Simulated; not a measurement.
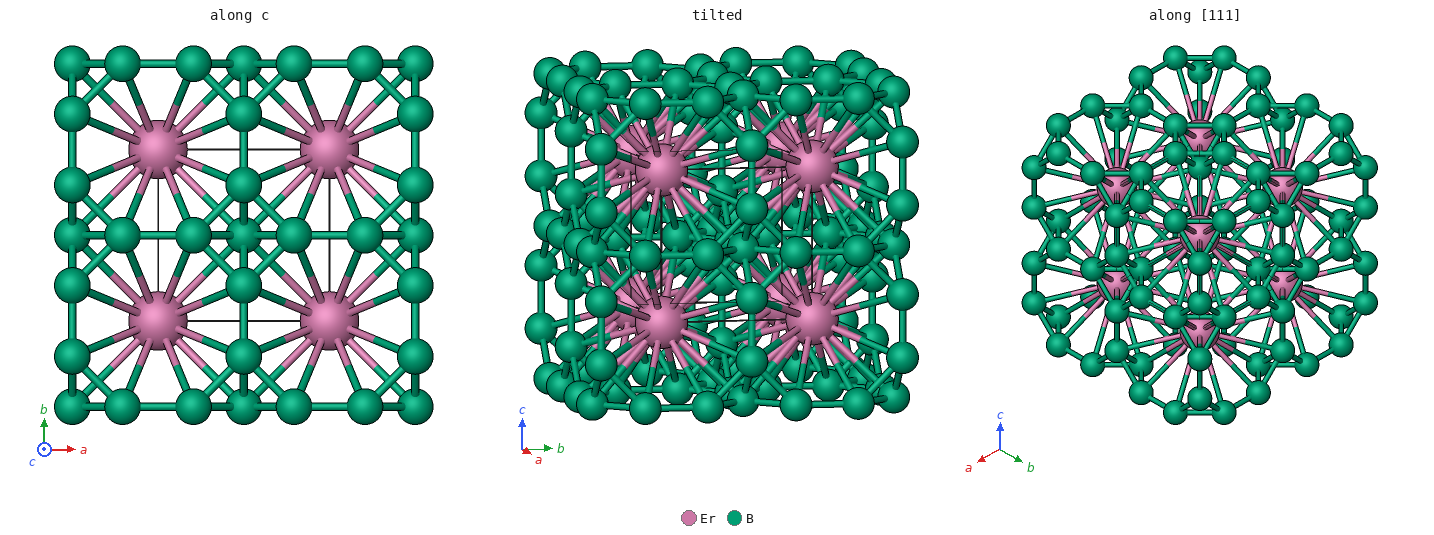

The crystal in a ball-and-stick representation, seen along the c axis, slightly off an axis and along [111]. The frame is the conventional unit cell; atoms at its boundary are shown with their periodic copies. Some neighbours outside the box are added.

Contacts drawn as bonds: B–B up to 1.95 Å, B–Er up to 3.55 Å (cut-off distances).

The composition is ErB$_{6}$.

Q: Name the structure type.

A: CaB₆ type.

Q: What is the coordination of Er?

A: Each Er has 24 B.

Q: What is the coordination of B?

A: Five B and four Er.

Q: What kind of network do the bonds form?

A: The bonds build a three-dimensional framework.

The cell started as a structure as deposited in the Crystallography Open Database. Earlier steps of the study may have refined or changed the cell and positions. The program was used for an electronic-structure calculation on it.

Run time: the run behind this (7 atoms in its input) took 3.7 s of wall time on 2 threads (processor not recorded). The program was a development build.
